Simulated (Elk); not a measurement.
## AlP: 7 runs along one coordinate

System: AlP (F-43m, 2 atoms in the cell).
Method: Kohn-Sham DFT of a periodic cell, LDA, APW+lo converged, no spin polarisation (Elk 11.2.3 (patched build)).

The 7 runs differ only in the geometry, by an even scaling of the cell at fixed fractional positions. The structure derives from an entry of the Crystallography Open Database.

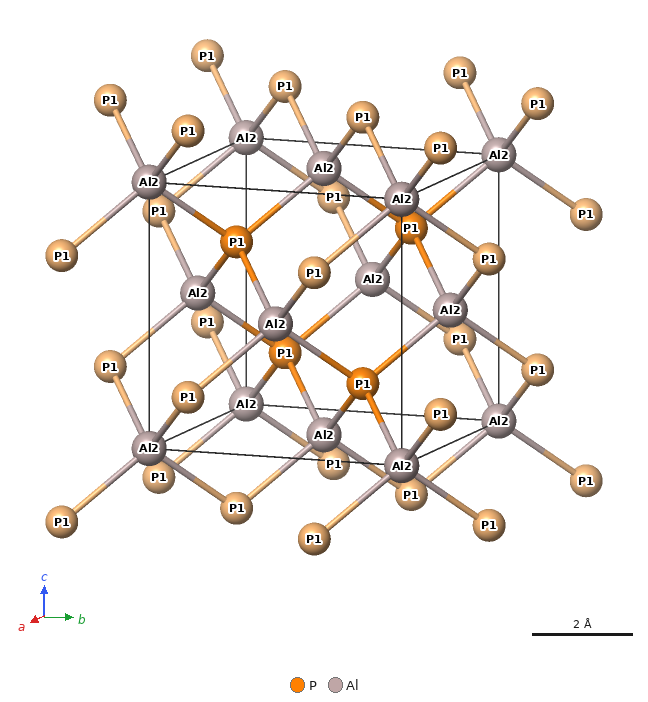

Figure 1. The structure of run 4 (ball-and-stick view of the cell 4 times as large as that of the calculation, set on its symmetry axes, seen slightly off an axis; neighbours outside the cell are drawn fainter; atoms are numbered from 1 in the order of the input). An atom can appear more than once, as a periodic image.

## Input of run 4
```
tasks
  0

xctype
  3

rgkmax
  10.0

gmaxvr
  20.0

lmaxapw
  10

lmaxo
  8

nrmtscf
  1.5

nxlo
  2

lorbcnd
  .true.

nempty
  8

epspot
  1e-06

epsengy
  1e-05

maxscl
  120

stype
  3

swidth
  0.001837466

tforce
  .true.

sppath
  './'

avec
  0.00000000000 5.15044855267 5.15044855267
  5.15044855267 0.00000000000 5.15044855267
  5.15044855267 5.15044855267 0.00000000000

atoms
  2
  'P.in'
  1
  0.7500000000 0.7500000000 0.7500000000   0.000 0.000 0.000
  'Al.in'
  1
  0.0000000000 0.0000000000 0.0000000000   0.000 0.000 0.000

ngridk
  8 8 8
```

Command:
```bash
OMP_NUM_THREADS=2 elk
```

Run 2 has the same physical settings and fractional positions; its lattice vectors (Å) are:
```
   0.000000    2.688664    2.688664
   2.688664    0.000000    2.688664
   2.688664    2.688664    0.000000
```

## Results, with one run withheld

| run | volume per atom (Å³) | free energy per atom, from the lowest run given (meV) | gap on the mesh (eV) |
| --- | --- | --- | --- |
| 1 | 19.031 | 15.42 | 1.31 |
| 2 | 19.436 | ? | ? |
| 3 | 19.841 | 0.12 | 1.40 |
| 4 | 20.246 | 0.00 | 1.44 |
| 5 | 20.651 | 4.24 | 1.47 |
| 6 | 21.056 | 12.42 | 1.51 |
| 7 | 21.461 | 24.14 | 1.54 |

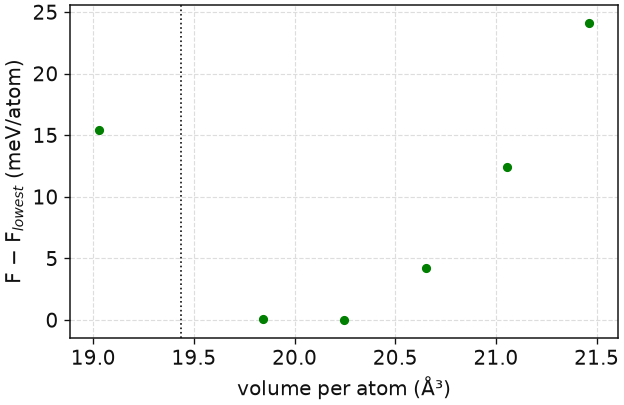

Figure 2. Free energy per atom of the runs given; the dotted line marks run 2.

Estimate the energy of run 2 from the others.

A cubic polynomial in V^(−2/3) (the Birch–Murnaghan form), fitted to the 6 runs given, misses them by under 0.01 meV per atom. With x = V^(−2/3) − 0.13414 Å⁻², it reads F = 0.7276 − 1848.7 x + 6.8673e+05 x² + 3.8863e+05 x³ (meV per atom). At run 2 it gives 5.08 meV per atom, and the run itself gives 5.09. The fit has its minimum at 20.052 Å³ per atom, where V d²F/dV² gives 89.7 GPa: the bulk modulus at this level, since symmetry fixes the shape and the positions. The gap on the mesh goes, without turning, from 1.31 eV in run 1 to 1.54 eV in run 7; run 2 has 1.36 eV. These are gaps of this functional on this mesh, which can miss the band edges; they aren't the measured gap.

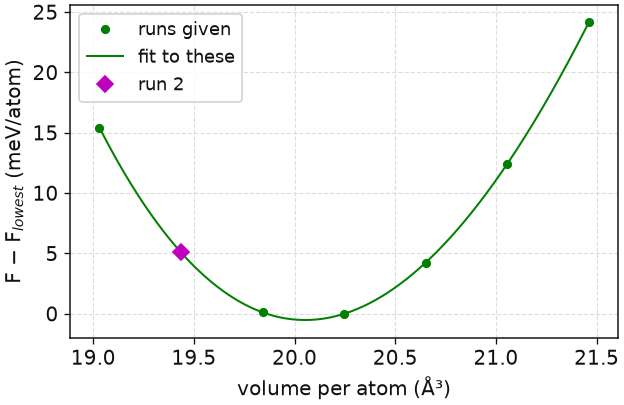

Figure 3. The fit and the withheld run.

## End of the output (run 2)
```
[...]
 core                        :    14.00000000
 valence                     :    14.00000000
 interstitial                :    3.748127556
 muffin-tins (core leakage)
  species : 1 (P)
   atom 1                    :    13.14720728     (  0.6570945468E-03)
  species : 2 (Al)
   atom 1                    :    11.10466516     (  0.9454496538E-03)
 total in muffin-tins        :    24.25187244
 total calculated charge     :    27.99843057
 total charge                :    28.00000000
 error                       :   0.1569426677E-02

┌──────────────────────────────┐
│ Self-consistent loop stopped │
└──────────────────────────────┘

Warning : core states of species 1 leak from the muffin-tin :   0.6570945468E-03

Warning : core states of species 2 leak from the muffin-tin :   0.9454496538E-03

Wrote STATE.OUT

Forces :
 species :    1 (P)
  atom :    1
   Hellmann-Feynman          :     0.00000000   -0.00000000    0.00000000
   IBS                       :    -0.00000000    0.00000000   -0.00000000
   total force               :    -0.00000000   -0.00000000   -0.00000000
   total magnitude           :     0.00000000
 species :    2 (Al)
  atom :    1
   Hellmann-Feynman          :    -0.00000000    0.00000000   -0.00000000
   IBS                       :     0.00000000   -0.00000000    0.00000000
   total force               :     0.00000000    0.00000000    0.00000000
   total magnitude           :     0.00000000
```

The program warns: core states of species 1 leak from the muffin-tin; core states of species 2 leak from the muffin-tin.

Time and hardware: 7 timed runs behind this (LDA equation of state; inputs of 2 atoms) took 2 to 2.6 min of wall time each (median 2.4 min), on 2 threads of Arm Neoverse V2. The hosts were shared with other jobs.
